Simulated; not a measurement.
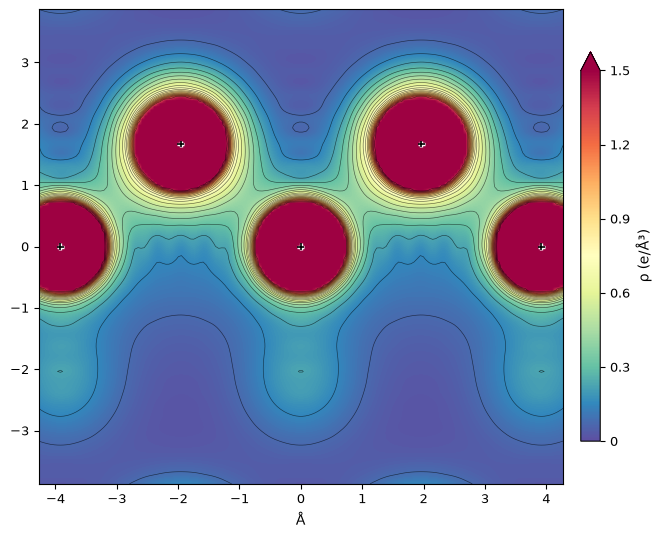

The valence charge density (pseudo) on a plane through atoms (crosses mark nuclei in the plane).

Computed with an electronic-structure code, DFT PBEsol, scalar-relativistic, plane waves, PAW.

Candidates:
A. CuTe, a = 3.21 Å, b = 3.92 Å, c = 7.04 Å, α = 90.00°, β = 90.00°, γ = 90.00°. Space group Pmmn; computed without spin polarisation.
B. Mg2FeH6, a = 6.34 Å, b = 6.34 Å, c = 6.34 Å, α = 90.00°, β = 90.00°, γ = 90.00°. Space group Fm-3m; computed without spin polarisation.
C. Ni3Sn4, a = 12.12 Å, b = 4.03 Å, c = 5.19 Å, α = 90.00°, β = 105.33°, γ = 90.00°. Space group C2/m; computed without spin polarisation.

> Which candidate gave the map?

Candidate A: CuTe on the (100) plane of the conventional cell, which holds Cu and Te. Cu–Te (2.58 Å): the density is about 0.42 e/Å³ at the midpoint.

Cost: 3 timed runs behind this (inputs of 4 to 9 atoms) took 1.8 to 4.9 min of wall time each, on 2 to 4 threads of AMD EPYC (Zen 3) or Intel Xeon at 2.5 GHz (Skylake/Cascade Lake). The hosts were shared with other jobs. The program was a development build.
